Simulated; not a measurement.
# Ga2O3: Cu on a Ga site

What does Cu on a Ga site do to the electrons of Ga2O3? The defect is relaxed in a supercell and its densities are compared with the perfect crystal's.

Method: DFT PBE, scalar-relativistic, plane waves, PAW.

## (1) The structure to begin with

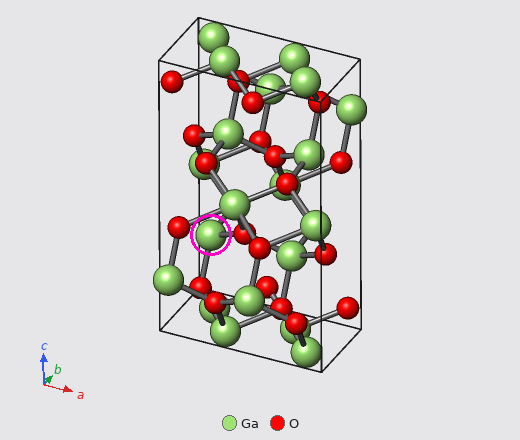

The starting structure, seen slightly off an axis (gallium green, oxygen red). Atoms on the faces are drawn again on the opposite ones. Atom 1 is ringed.

As a file:

```xyz
40
Lattice="0.0000 -6.0742 0.0000 4.7210 1.5186 5.6300 -7.4930 1.5186 5.6300" Properties=species:S:1:pos:R:3 pbc="T T T"
Ga    0.0041    0.0000    4.4736
Ga   -1.3819    0.0000   10.1036
Ga    0.0041   -3.0371    4.4736
Ga   -1.3819   -3.0371   10.1036
Ga   -1.3900    0.0000    1.1564
Ga   -2.7760    0.0000    6.7864
Ga   -1.3900   -3.0371    1.1564
Ga   -2.7760   -3.0371    6.7864
Ga    0.1167    1.5186    7.3979
Ga   -5.9903    0.0000    7.3979
Ga    0.1167   -1.5186    7.3979
Ga   -5.9903   -3.0371    7.3979
Ga    3.2184    0.0000    3.8621
Ga   -2.8886   -1.5185    3.8621
Ga    3.2184   -3.0371    3.8621
Ga   -2.8886   -4.5557    3.8621
O    -5.6360    1.5186    6.2482
O    -5.6360   -1.5186    6.2482
O     0.4710    0.0000    6.2482
O     0.4710   -3.0371    6.2482
O    -3.2430    0.0000    5.0118
O    -3.2430   -3.0371    5.0118
O     2.8640   -1.5185    5.0118
O     2.8640   -4.5556    5.0118
O     1.3361    0.0000    3.1708
O    -0.0499    0.0000    8.8008
O     1.3361   -3.0371    3.1708
O    -0.0499   -3.0371    8.8008
O    -2.7221    0.0000    2.4592
O    -4.1081    0.0000    8.0892
O    -2.7221   -3.0371    2.4592
O    -4.1081   -3.0371    8.0892
O    -1.7917    1.5186    7.0747
O    -1.7917   -1.5186    7.0747
O    -0.4057   -1.5185    1.4447
O    -0.4057   -4.5556    1.4447
O    -2.3663    1.5186    9.8154
O    -2.3663   -1.5186    9.8154
O    -0.9803   -1.5186    4.1853
O    -0.9803   -4.5556    4.1853
```

The runs take a perfect supercell of 40 atoms; the defect goes to fractional position (0.199, 0.488, 0.307).

## (2) The perfect supercell

Contents of input.yaml:

```yaml
crystal:
  lattice:
    - [0.0, -6.0742, -1.0e-06]
    - [4.721011, 1.51855, 5.630009]
    - [-7.492989, 1.51855, 5.630009]
  atoms:
    - { symbol: Ga, position: [0.19865, 0.4878, 0.3068] }
    - { symbol: Ga, position: [0.44865, 0.9878, 0.8068] }
    - { symbol: Ga, position: [0.69865, 0.4878, 0.3068] }
    - { symbol: Ga, position: [0.94865, 0.9878, 0.8068] }
    - { symbol: Ga, position: [0.05135, 0.0122, 0.1932] }
    - { symbol: Ga, position: [0.30135, 0.5122, 0.6932] }
    - { symbol: Ga, position: [0.55135, 0.0122, 0.1932] }
    - { symbol: Ga, position: [0.80135, 0.5122, 0.6932] }
    - { symbol: Ga, position: [0.078505, 0.81567, 0.49835] }
    - { symbol: Ga, position: [0.328505, 0.31567, 0.99835] }
    - { symbol: Ga, position: [0.578505, 0.81567, 0.49835] }
    - { symbol: Ga, position: [0.828505, 0.31567, 0.99835] }
    - { symbol: Ga, position: [0.171495, 0.68433, 0.00165] }
    - { symbol: Ga, position: [0.421495, 0.18433, 0.50165] }
    - { symbol: Ga, position: [0.671495, 0.68433, 0.00165] }
    - { symbol: Ga, position: [0.921495, 0.18433, 0.50165] }
    - { symbol: O, position: [0.02745, 0.2194, 0.8904] }
    - { symbol: O, position: [0.52745, 0.2194, 0.8904] }
    - { symbol: O, position: [0.27745, 0.7194, 0.3904] }
    - { symbol: O, position: [0.77745, 0.7194, 0.3904] }
    - { symbol: O, position: [0.22255, 0.2806, 0.6096] }
    - { symbol: O, position: [0.72255, 0.2806, 0.6096] }
    - { symbol: O, position: [0.47255, 0.7806, 0.1096] }
    - { symbol: O, position: [0.97255, 0.7806, 0.1096] }
    - { symbol: O, position: [0.1408, 0.4549, 0.1083] }
    - { symbol: O, position: [0.3908, 0.9549, 0.6083] }
    - { symbol: O, position: [0.6408, 0.4549, 0.1083] }
    - { symbol: O, position: [0.8908, 0.9549, 0.6083] }
    - { symbol: O, position: [0.1092, 0.0451, 0.3917] }
    - { symbol: O, position: [0.3592, 0.5451, 0.8917] }
    - { symbol: O, position: [0.6092, 0.0451, 0.3917] }
    - { symbol: O, position: [0.8592, 0.5451, 0.8917] }
    - { symbol: O, position: [0.06415, 0.6242, 0.6324] }
    - { symbol: O, position: [0.56415, 0.6242, 0.6324] }
    - { symbol: O, position: [0.31415, 0.1242, 0.1324] }
    - { symbol: O, position: [0.81415, 0.1242, 0.1324] }
    - { symbol: O, position: [0.18585, 0.8758, 0.8676] }
    - { symbol: O, position: [0.68585, 0.8758, 0.8676] }
    - { symbol: O, position: [0.43585, 0.3758, 0.3676] }
    - { symbol: O, position: [0.93585, 0.3758, 0.3676] }
basis:
  ecutwfc: 420
  fft_grid_basis: typed
kpoints:
  mp_grid: { grid: [2, 2, 1] }
hamiltonian:
  xc: pbe
  pseudopotentials: { kind: paw }
scf:
  occupations: { method: gaussian, width: 0.05 }
output:
  forces: true
  stress: false
  eigenvalues: true
  bader: false
  write_density: true
  volumetric_format: npy
```

Command:

```console
$ dft run input.yaml --threads 4 --pin off --max-ram 10240MiB --backend cpu --events-out ev --progress --plain --runs-dir out
```

Output, cut to the lines that bear on the results:

```text
Warning: RAYON_NUM_THREADS=4 ignored (pool sized by the plan → 4); use --threads N
[...]
Pseudopotentials: kind: paw
Pseudopotential: Ga, paw, valence charge 13, recommended cutoff 420 eV (normal), Ga.paw
Pseudopotential: O, paw, valence charge 6, recommended cutoff 420 eV (normal), O.paw
Functional definition: PBE
[...]
Crystal: 40 atoms, lattice volume = 417.692 Å³
Basis set: ecut = 420 eV, 8183 PW (Γ), exchange–correlation on 90×108×128 points (8 copies of the dense FFT grid, shifted against one another)
Bands: 216, of which v1, the nominal top of the filled ones, is band 176 counted from 1 (175 counted from 0)
Symmetry: 8 space group operations
Space group: C2/m (ITA 12), of the structure as read, at distance tolerance 7.5e-5 Å
[...]
SCF iter   7: F=-74159.723568 eV  HF=-74159.723568 eV  |F-HF|=4.07e-9  |Δ(HF+E_count)|=   1.86e-7  Δρ=2.98e-6  dr2=3.37e-8  ethr=2.84e-11  ⟨swp⟩=8.8  Hψ=3325  notcnv=0
[...]
SCF converged after 7 iterations
Free energy (F): -74159.723568 eV
[...]
E sigma→0 (E₀):  -74159.723568 eV
Fermi energy:    9.442352 eV
[...]
--- Forces (eV/Å), atoms counted from 1 ---
  atom   1  Ga     0.10252926     0.00080564     0.06159612
  atom   2  Ga     0.10252926     0.00080564     0.06159612
  atom   3  Ga     0.10252926     0.00080564     0.06159612
  atom   4  Ga     0.10252926     0.00080564     0.06159612
  atom   5  Ga    -0.10252926    -0.00080564    -0.06159612
  atom   6  Ga    -0.10252926    -0.00080564    -0.06159612
  atom   7  Ga    -0.10252926    -0.00080564    -0.06159612
  atom   8  Ga    -0.10252926    -0.00080564    -0.06159612
[...]
--- Band table (eV) ---
[...]
```

Run time: 5.3 s. Hardware: 4 threads of Intel Xeon Platinum 8259CL at 2.50GHz (Skylake/Cascade Lake), shared host; peak memory 1.8 GiB.

[end of part 1 of 4]
